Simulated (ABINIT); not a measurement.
# Si2Mo (I4/mmm) in ABINIT: a series of runs

One crystal, Si2Mo, is run at these levels: revPBE, LDA; tasks: single point.

Program: ABINIT 10.8.3 (patched build). These are calculated values, not measurements. Logs are shortened: lines on timing, memory, paths and dates and some standing lists are left out, and cuts for length are marked. The log counts tension as positive stress, the text compression.

## (1) The structure

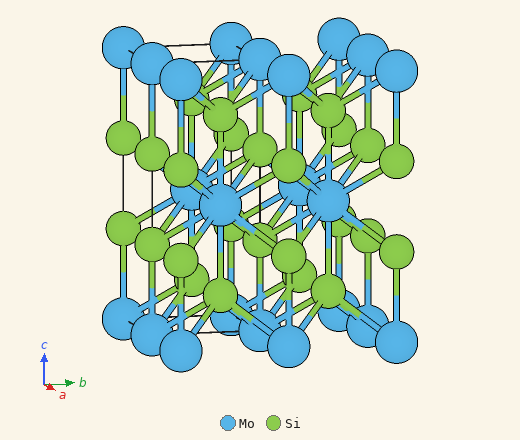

The structure, seen slightly off an axis (molybdenum blue, silicon green).

## (2) Single point, revPBE (cell strained at random)

The input, run.abi:

```
# Pseudopotentials
pp_dirpath "./"
pseudos "42_Mo_14_2.0_2.6_pbe_n_v1.0.psp8, 14_Si_4_1.9_1.9_pbe_n_v1.0.psp8"

# Structure
acell 3*1.0 Angstrom
rprim
    -1.5997550000     1.5425650000     3.9821860000
     1.6086140000    -1.6015040000     4.0097850000
     1.5974620000     1.5992110000    -4.0061780000
ntypat 2
znucl 42 14
natom 3
typat 1 2 2
xred
     0.0000000000     0.0000000000     0.0000000000
     0.6670000000     0.6670000000     0.0000000000
     0.3330000000     0.3330000000     0.0000000000
chkprim 0
chksymtnons 0
tolsym 1.0e-6

# Plane-wave basis
ecut 22.0

# k points
kptopt 1
ngkpt 9 9 9
nshiftk 1
shiftk 0.0 0.0 0.0

# Exchange and correlation
ixc 14

# Bands and occupations
nband 15
occopt 3
tsmear 0.05 eV

# SCF cycle
nstep 100
tolvrs 1.0e-10

# Output
iomode 3
prtwf 0
prteig 0
prtebands 0
enunit 1
prtden 1
prtvha 1
prtvclmb 1
prtpot 1
prtelf 1
```

Potentials or basis: SPMS NC PBE v1.0.

Launch:

```console
> abinit run.abi > log 2>&1
```

run.abo:

```text
.Version 10.8.3 of ABINIT
 Symmetries : space group P-1 (#  2); Bravais aP (primitive triclinic)
================================================================================
 Values of the parameters that define the memory need of the present run
     intxc =       0    ionmov =       0      iscf =       7    lmnmax =       6
     lnmax =       6     mgfft =      40  mpssoang =       3    mqgrid =    3001
     natom =       3  nloc_mem =       1    nspden =       1   nspinor =       1
    nsppol =       1      nsym =       2    n1xccc =    2501    ntypat =       2
    occopt =       3   xclevel =       2
       mpw =        1357          nfft =       64000          nkpt =         365
================================================================================
================================================================================

--------------------------------------------------------------------------------
------------- Echo of variables that govern the present computation ------------
--------------------------------------------------------------------------------
 -outvars: echo values of preprocessed input variables --------
            acell      1.8897261259E+00  1.8897261259E+00  1.8897261259E+00 Bohr
              amu      9.59400000E+01  2.80855000E+01
          chkprim           0
      chksymtnons           0
             ecut      2.20000000E+01 Hartree
           enunit           1
                       outvar_i_n : Printing only first  50 k-points.
              ixc          14
                       outvar_i_n : Printing only first  50 k-points.
         kptrlatt        9    0    0      0    9    0      0    0    9
          kptrlen      5.34354379E+01
            natom           3
            nband          15
            ngfft          40      40      40
             nkpt         365
            nstep         100
             nsym           2
           ntypat           2
                       prtocc : prtvol=0, do not print more k-points.
           occopt           3
        prtebands           0
           prteig           0
           prtelf           1
           prtpot           1
         prtvclmb           1
           prtvha           1
            prtwf           0
            rprim     -1.5997550000E+00  1.5425650000E+00  3.9821860000E+00
                       1.6086140000E+00 -1.6015040000E+00  4.0097850000E+00
                       1.5974620000E+00  1.5992110000E+00 -4.0061780000E+00
          spgroup           2
           tolsym      1.00000000E-06
           tolvrs      1.00000000E-10
           tsmear      1.83746611E-03 Hartree
            typat      1  2  2
                       outvars : Printing only first  50 k-points.
           xangst      0.0000000000E+00  0.0000000000E+00  0.0000000000E+00
                       5.9089530000E-03 -3.9312313000E-02  5.3306446570E+00
[... 131 lines left out ...]
================================================================================

 ----iterations are completed or convergence reached----

 Mean square residual over all n,k,spin=   86.082E-08; max=  12.706E-04
 reduced coordinates (array xred) for    3 atoms
       0.000000000000      0.000000000000      0.000000000000
       0.667000000000      0.667000000000     -0.000000000000
       0.333000000000      0.333000000000     -0.000000000000
 rms dE/dt=  3.2534E-02; max dE/dt=  4.0805E-02; dE/dt below (all hartree)
    1       0.000000000000      0.000000000000      0.000000000000
    2       0.038190699189      0.040804774450     -0.040490420581
    3      -0.038190699189     -0.040804774450      0.040490420581

 cartesian coordinates (angstrom) at end:
    1      0.00000000000000     0.00000000000000     0.00000000000000
    2      0.00590895300000    -0.03931231300000     5.33064465700000
    3      0.00295004700000    -0.01962668700000     2.66132634300000

 cartesian forces (hartree/bohr) at end:
    1     -0.00000000000000    -0.00000000000000    -0.00000000000000
    2     -0.00004575533288     0.00034739139892    -0.00522796243105
    3      0.00004575533288    -0.00034739139892     0.00522796243105
 frms,max,avg= 2.4700142E-03 5.2279624E-03   0.000E+00  0.000E+00  0.000E+00 h/b

 cartesian forces (eV/Angstrom) at end:
    1     -0.00000000000000    -0.00000000000000    -0.00000000000000
    2     -0.00235283381650     0.01786358396796    -0.26883263707553
    3      0.00235283381650    -0.01786358396796     0.26883263707553
 frms,max,avg= 1.2701324E-01 2.6883264E-01   0.000E+00  0.000E+00  0.000E+00 e/A
 length scales=  1.889726125908  1.889726125908  1.889726125908 bohr
              =  1.000000000000  1.000000000000  1.000000000000 angstroms
 Fermi (or HOMO) energy (eV) =  12.81553   Average Vxc (eV)= -12.36063
 Eigenvalues (   eV  ) for nkpt= 365  k points:
 kpt#   1, nband= 15, wtk=  0.00137, kpt=  0.0000  0.0000  0.0000 (reduced coord)
 -47.94450  -22.13437  -22.03000  -21.96767   -0.69974    6.41290    8.99889    9.74551
  10.05405   10.45412   13.33917   15.73200   16.17624   16.41773   16.70008
 prteigrs : prtvol=0 or 1, do not print more k-points.

--- !EnergyTerms
iteration_state     : {dtset: 1, }
comment             : Components of total free energy in Hartree
kinetic             :  2.45583106909259E+01
hartree             :  1.49860325768089E+01
xc                  : -1.34484525510403E+01
Ewald energy        : -6.26750022189664E+01
psp_core            :  2.71156769352568E+00
local_psp           : -5.70850372499638E+01
non_local_psp       :  1.23730189481018E+01
internal            : -7.85795621106082E+01
'-kT*entropy'       : -1.34171076314530E-04
total_energy        : -7.85796962816845E+01
total_energy_eV     : -2.13826246661279E+03
band_energy         : -4.29642405338865E+00
...

 Cartesian components of stress tensor (hartree/bohr^3)
  sigma(1 1)= -1.28160193E-04  sigma(3 2)= -1.03960975E-04
  sigma(2 2)= -3.21046199E-04  sigma(3 1)=  1.51933424E-05
  sigma(3 3)=  1.37734363E-04  sigma(2 1)= -9.01241671E-06

-Cartesian components of stress tensor (GPa)         [Pressure=  3.0546E+00 GPa]
- sigma(1 1)= -3.77060307E+00  sigma(3 2)= -3.05863747E+00
- sigma(2 2)= -9.44550528E+00  sigma(3 1)=  4.47003567E-01
- sigma(3 3)=  4.05228486E+00  sigma(2 1)= -2.65154454E-01

== END DATASET(S) ==============================================================
================================================================================

 -outvars: echo values of variables after computation  --------
            acell      1.8897261259E+00  1.8897261259E+00  1.8897261259E+00 Bohr
           etotal     -7.8579696282E+01
            fcart     -0.0000000000E+00 -0.0000000000E+00 -0.0000000000E+00
                      -4.5755332883E-05  3.4739139892E-04 -5.2279624311E-03
                       4.5755332883E-05 -3.4739139892E-04  5.2279624311E-03
            rprim     -1.5997550000E+00  1.5425650000E+00  3.9821860000E+00
                       1.6086140000E+00 -1.6015040000E+00  4.0097850000E+00
                       1.5974620000E+00  1.5992110000E+00 -4.0061780000E+00
           strten     -1.2816019334E-04 -3.2104619902E-04  1.3773436293E-04
                      -1.0396097470E-04  1.5193342420E-05 -9.0124167054E-06
           xangst      0.0000000000E+00  0.0000000000E+00  0.0000000000E+00
                       5.9089530000E-03 -3.9312313000E-02  5.3306446570E+00
                       2.9500470000E-03 -1.9626687000E-02  2.6613263430E+00
             xred      0.0000000000E+00  0.0000000000E+00  0.0000000000E+00
                       6.6700000000E-01  6.6700000000E-01 -1.0464122599E-17
                       3.3300000000E-01  3.3300000000E-01 -1.1022105944E-17
 Calculation completed.
```

It took 6.4 min on 1 thread of Arm Neoverse V1, shared host; peak memory 0.18 GiB.

What came out:

| Property | Result |
| --- | --- |
| Free energy | -2138.2625 eV |
| Pressure | 3.1 GPa |
| Largest force | 0.269 eV/Å |
| Band gap on the k mesh | none (metal or under the smearing width) |
| Valence electrons inside the program's atomic spheres | Mo 10.62; Si 1.78 |

Forces on the atoms (eV/Å):
```
Mo   0.000  0.000  0.000
Si  -0.002  0.018 -0.269
Si   0.002 -0.018  0.269
```

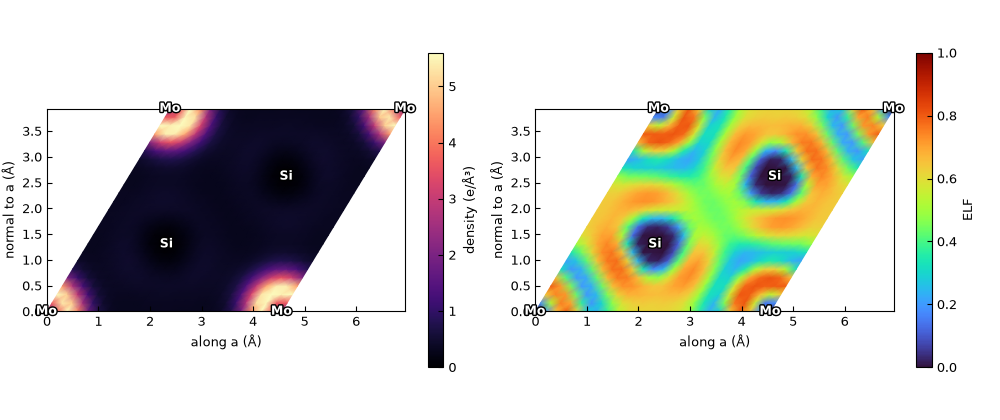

Density (left) and ELF (right) in the ab plane at z = 0.000 (fractional), which holds Mo and Si. Only atoms in the plane are labelled. Both are smooth PAW fields of the valence electrons: close to the nuclei they are not physical.

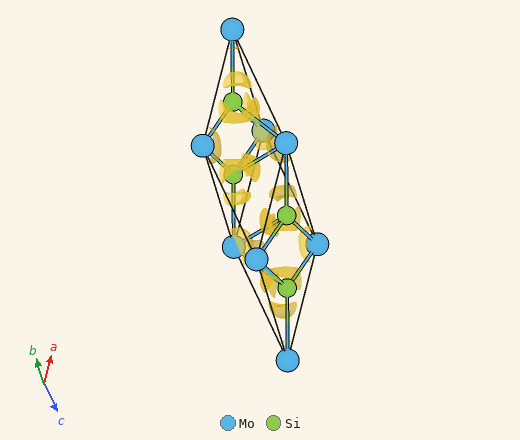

Surface of ELF = 0.68, just under the lower of the main maxima, in one cell; it is cut at the cell's faces.

The highest ELF values outside the cores: 0.77 in the shell around Si, 0.8 Å from Si; 0.74 on the Si–Mo line, 0.9 Å from Si; 0.70 beside Si, off the lines to its neighbours, 1.0 Å from Si.

Caveat: the potentials were made for another functional, which shifts forces and pressure.

## (3) Single point, LDA

The input, run.abi:

```
pp_dirpath "./"
pseudos "Mo.upf, Si.upf"

acell 3*1.0
rprim
    -3.0235617994     3.0235617994     7.4275685328
     3.0235617994    -3.0235617994     7.4275685328
     3.0235617994     3.0235617994    -7.4275685328
ntypat 2
znucl 42 14
natom 3
typat 1 2 2
xred
     0.0000000000     0.0000000000     0.0000000000
     0.6670000000     0.6670000000     0.0000000000
     0.3330000000     0.3330000000     0.0000000000

ecut 35.0

kptopt 1
ngkpt 9 9 9
nshiftk 1
shiftk 0.0 0.0 0.0

ixc 7

nband 15
occopt 3
tsmear 0.05 eV

nstep 100
tolvrs 1.0e-10

iomode 3
prtwf 0
prtden 0
prteig 0
prtebands 0
enunit 2
```

Potentials or basis: PseudoDojo NC SR LDA v0.4.1 standard.

Launch:

```console
> abinit run.abi > log 2>&1
```

run.abo:

```text
.Version 10.8.3 of ABINIT
 Symmetries : space group I4/m m m (#139); Bravais tI (body-center tetrag.)
================================================================================
 Values of the parameters that define the memory need of the present run
     intxc =       0    ionmov =       0      iscf =       7    lmnmax =       6
     lnmax =       6     mgfft =      48  mpssoang =       3    mqgrid =    3001
     natom =       3  nloc_mem =       1    nspden =       1   nspinor =       1
    nsppol =       1      nsym =      16    n1xccc =    2501    ntypat =       2
    occopt =       3   xclevel =       1
       mpw =        2711          nfft =      110592          nkpt =          75
================================================================================
================================================================================

--------------------------------------------------------------------------------
------------- Echo of variables that govern the present computation ------------
--------------------------------------------------------------------------------
 -outvars: echo values of preprocessed input variables --------
            acell      1.0000000000E+00  1.0000000000E+00  1.0000000000E+00 Bohr
              amu      9.59400000E+01  2.80855000E+01
             ecut      3.50000000E+01 Hartree
           enunit           2
                       outvar_i_n : Printing only first  50 k-points.
              ixc           7
                       outvar_i_n : Printing only first  50 k-points.
[... 193 lines left out ...]
Ewald energy        : -6.27502804585548E+01
psp_core            :  2.36622333921310E+00
local_psp           : -5.55562567137573E+01
non_local_psp       :  9.81693002666541E+00
internal            : -7.89590889663085E+01
'-kT*entropy'       : -1.12899705236894E-04
total_energy        : -7.89592018660138E+01
total_energy_eV     : -2.14858933965048E+03
band_energy         : -4.16548280643096E+00
...

 Cartesian components of stress tensor (hartree/bohr^3)
  sigma(1 1)=  1.99095012E-04  sigma(3 2)=  0.00000000E+00
  sigma(2 2)=  1.99095012E-04  sigma(3 1)=  0.00000000E+00
  sigma(3 3)=  2.76930034E-04  sigma(2 1)=  0.00000000E+00

-Cartesian components of stress tensor (GPa)         [Pressure= -6.6209E+00 GPa]
- sigma(1 1)=  5.85757749E+00  sigma(3 2)=  0.00000000E+00
- sigma(2 2)=  5.85757749E+00  sigma(3 1)=  0.00000000E+00
- sigma(3 3)=  8.14756289E+00  sigma(2 1)=  0.00000000E+00

== END DATASET(S) ==============================================================
================================================================================

 -outvars: echo values of variables after computation  --------
            acell      1.0000000000E+00  1.0000000000E+00  1.0000000000E+00 Bohr
           etotal     -7.8959201866E+01
            fcart     -5.7824115866E-19 -0.0000000000E+00 -0.0000000000E+00
                       2.9235169505E-19  8.7059285371E-19 -7.7585197056E-03
                       2.8588946360E-19 -8.7059285371E-19  7.7585197056E-03
            rprim     -3.0235617994E+00  3.0235617994E+00  7.4275685328E+00
                       3.0235617994E+00 -3.0235617994E+00  7.4275685328E+00
                       3.0235617994E+00  3.0235617994E+00 -7.4275685328E+00
           strten      1.9909501205E-04  1.9909501205E-04  2.7693003396E-04
                       0.0000000000E+00  0.0000000000E+00  0.0000000000E+00
           xangst      0.0000000000E+00  0.0000000000E+00  0.0000000000E+00
                       1.3376319501E-16 -9.8898455640E-17  5.2432869964E+00
                       3.8556339167E-17 -2.1150104970E-17  2.6177129982E+00
             xred      0.0000000000E+00  0.0000000000E+00  0.0000000000E+00
                       6.6700000000E-01  6.6700000000E-01  1.0895231060E-17
                       3.3300000000E-01  3.3300000000E-01  5.4394481902E-18
 Calculation completed.
```

It took 2.5 min on 1 thread of Arm Neoverse V1, shared host; peak memory 0.12 GiB.

What came out:

```yaml
Free_energy: -2148.5893 eV
Pressure: -6.6 GPa
Largest_force: 0.399 eV/Å
Band_gap_on_the_k_mesh: none (metal or under the smearing width)
Valence_electrons_inside_the_program's_atomic_spheres: Mo 10.61; Si 1.79
```

Forces on the atoms (eV/Å):
```
Mo   0.000  0.000  0.000
Si   0.000  0.000 -0.399
Si   0.000  0.000  0.399
```
